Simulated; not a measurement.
**Energy of TiO2 along a strain of the cell**

System: TiO2 (Cmmm, 6 atoms in the cell).
Method: DFT PBEsol, scalar-relativistic, plane waves, PAW, no spin polarisation.

The 8 runs differ only in the geometry, by a strain of the cell at fixed fractional positions. Against run 5, the strain is εxy = η. The structure derives from an entry of the Crystallography Open Database.

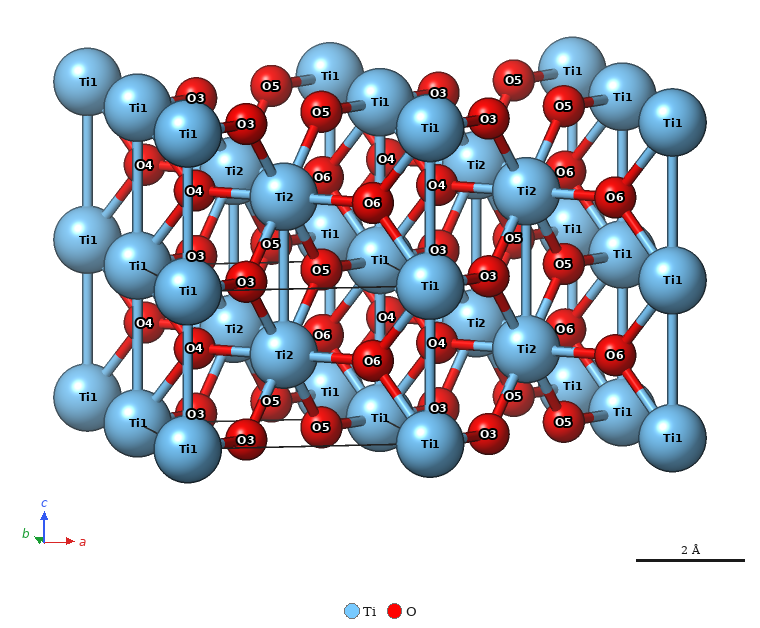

Figure 1. The structure of run 5 (ball-and-stick view of the cell of the calculation, repeated 2 × 2 × 2, seen slightly off an axis; atoms are numbered from 1 in the order of the input).

### Input of run 5
```yaml
crystal:
  lattice:
    - [4.5912476203, 0.0172171786, 0.0]
    - [0.0172171786, 4.5912476203, 0.0]
    - [0.0, 0.0, 2.9389940195]
  atoms:
    - { symbol: Ti, position: [0.0, 0.0, 0.0] }
    - { symbol: Ti, position: [0.5, 0.5, 0.5] }
    - { symbol: O, position: [0.304438744, 0.304438744, 0.0] }
    - { symbol: O, position: [0.195561256, 0.804438744, 0.5] }
    - { symbol: O, position: [0.695561256, 0.695561256, 0.0] }
    - { symbol: O, position: [0.804438744, 0.195561256, 0.5] }
basis:
  ecutwfc: 420
kpoints:
  mp_grid: { grid: [6, 6, 10] }
hamiltonian:
  xc: pbesol
scf:
  occupations: { method: gaussian, width: 0.05 }
output:
  forces: true
  stress: true
  eigenvalues: true
```

Command:
```bash
dft run input.yaml --threads 1 --pin off --max-ram 2560MiB --backend cpu --events-out ev --progress --plain --runs-dir out
```

Run 3 differs from it as follows:
```diff
-    - [4.5912476203, 0.0172171786, 0.0]
-    - [0.0172171786, 4.5912476203, 0.0]
+    - [4.5912476203, 0.0057390595, 0.0]
+    - [0.0057390595, 4.5912476203, 0.0]
```

### Results, with one run withheld

```tsv
run	strain parameter η (%)	free energy per atom, from the lowest run given (meV)	pressure (GPa)	gap on the mesh (eV)
1	−1.3750	2.79	0.11	1.87
2	−0.8750	0.56	0.03	1.87
3	−0.2500	?	?	?
4	−0.1250	0.00	0.01	1.87
5	0.0000	0.23	0.01	1.87
6	0.2500	0.98	0.04	1.87
7	0.3750	1.49	0.06	1.87
8	0.5000	2.10	0.09	1.87
```

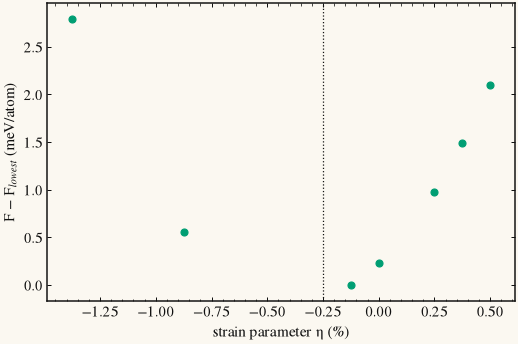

Figure 2. Free energy per atom of the runs given; the dotted line marks run 3.

What should run 3 give?

A cubic polynomial in the coordinate, fitted to the 7 runs given, misses them by under 0.01 meV per atom. With x = η + 0.1786, it reads F = −0.072243 + 1.1679 x + 2.988 x² + 0.010182 x³ (meV per atom). At run 3 it gives −0.14 meV per atom, and the run itself gives −0.13. The fit has its minimum at η = −0.3742 %.

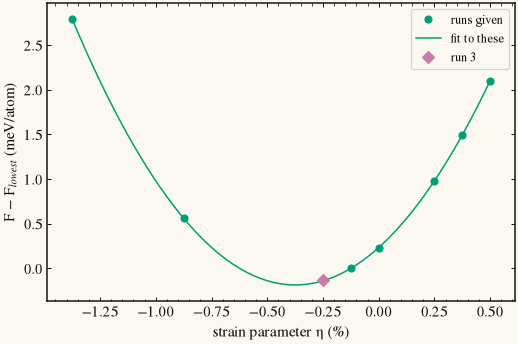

Figure 3. The fit and the withheld run.

### Output, shortened to warnings, some set-up lines, iterations and results (run 3)
```
Basis set: ecut = 420 eV, 1185 PW (Γ), exchange–correlation on 64×64×40 points (8 copies of the dense FFT grid, shifted against one another)
Symmetry: 8 space group operations
k-points: 78 of 360
Initial density: superposition of atomic densities (neutral atoms: chi_scale 0, normalization atom), corrected by the library's trained network
[...]
SCF iter   1: F=—  HF=-7199.649950 eV  |F-HF|=—  |Δ(HF+E_count)|=         —  Δρ=1.96e-2  dr2=2.00e-1  ethr=1.77e-3  ⟨swp⟩=5.1  Hψ=9388  notcnv=0
SCF iter   2: F=—  HF=-7199.615817 eV  |F-HF|=—  |Δ(HF+E_count)|=   3.41e-2  Δρ=9.02e-3  dr2=4.55e-2  ethr=4.17e-4  ⟨swp⟩=2.0  Hψ=4159  notcnv=0  defer=113
SCF iter   3: F=—  HF=-7199.607782 eV  |F-HF|=—  |Δ(HF+E_count)|=   8.03e-3  Δρ=2.62e-3  dr2=3.44e-3  ethr=9.47e-5  ⟨swp⟩=2.0  Hψ=3509  notcnv=0  defer=113
SCF iter   4: F=—  HF=-7199.607166 eV  |F-HF|=—  |Δ(HF+E_count)|=   6.16e-4  Δρ=6.55e-4  dr2=1.93e-4  ethr=7.16e-6  ⟨swp⟩=2.0  Hψ=4298  notcnv=0  defer=113
SCF iter   5: F=—  HF=-7199.607210 eV  |F-HF|=—  |Δ(HF+E_count)|=   4.38e-5  Δρ=1.18e-4  dr2=9.51e-6  ethr=4.02e-7  ⟨swp⟩=2.7  Hψ=3513  notcnv=0  defer=113
SCF iter   6: F=—  HF=-7199.607068 eV  |F-HF|=—  |Δ(HF+E_count)|=   1.42e-4  Δρ=4.77e-5  dr2=1.21e-6  ethr=1.98e-8  ⟨swp⟩=2.0  Hψ=4032  notcnv=0  defer=113
SCF iter   7: F=—  HF=-7199.607068 eV  |F-HF|=—  |Δ(HF+E_count)|=   2.05e-7  Δρ=2.61e-5  dr2=4.27e-7  ethr=2.51e-9  ⟨swp⟩=2.2  Hψ=3853  notcnv=0  defer=113
SCF iter   8: F=-7199.607068 eV  HF=-7199.607068 eV  |F-HF|=2.74e-9  |Δ(HF+E_count)|=   5.44e-8  Δρ=5.86e-6  dr2=2.61e-8  ethr=2.08e-10  ⟨swp⟩=7.1  Hψ=9334  notcnv=0
SCF 1 converged in 8 iterations: F = -7199.607068 eV  dr2 = 2.61e-8
SCF converged after 8 iterations
Free energy (F): -7199.607068 eV
Harris-Foulkes:  -7199.607068 eV  (|F-HF|=2.74e-9)
Internal energy: -7199.607068 eV  (E = F + TS)
E sigma→0 (E₀):  -7199.607068 eV
Fermi energy:    10.052203 eV
--- Per-component energies (eV) ---
  E_band       = -388.992610
  E_kinetic    = 1244.335314
  E_local      = -3071.341492  (includes V_loc(G=0)·N_el)
  E_nonlocal   = 200.170348
  E_hartree    = 1166.311256
  E_xc         = -487.100320
  E_vxc        = -620.062566  (∫ρ·V_xc dr)
  E_paw        = -2648.709528  (= ΣΔE_a)
  E_vpaw       = -474.730145  (= ΣTr[D̂ρ^β])
  E_aug_tail   = 0.010042  (compensation charges beyond the density's cutoff)
  E_ewald      = -3603.702609
  E_core_change = 0.419920  (= ΣΔE_core)
  E_smearing   = -0.000000  (= −TS)
  E_closure    = 0.000000  (closes the sum)
  Σ components = -7199.607068   (vs F -7199.607068, Δ=0.00e0)
--- Forces (eV/Å), atoms counted from 1 ---
  atom   1  Ti     0.00000000     0.00000000     0.00000000
  atom   2  Ti     0.00000000     0.00000000     0.00000000
  atom   3  O     -0.00290027    -0.00290027     0.00000000
  atom   4  O     -0.00306025     0.00306025     0.00000000
  atom   5  O      0.00290027     0.00290027     0.00000000
  atom   6  O      0.00306025    -0.00306025     0.00000000
  max |Σ_I F_I| component: 1.73e-18 eV/Å
--- Stress (GPa, compression-positive) ---
        0.000005      -0.575268       0.000000
       -0.575268       0.000005       0.000000
        0.000000       0.000000      -0.001034
  P = ⅓ Tr σ = -0.0003 GPa (-0.003 kbar)
```

Time and hardware: 8 timed runs behind this (PBEsol single point; inputs of 6 atoms) needed 5.4 to 8.3 s of wall time each (median 5.9 s), on one thread of Intel Xeon Platinum 8488C (Sapphire Rapids). The hosts were shared, and the program was a development build.
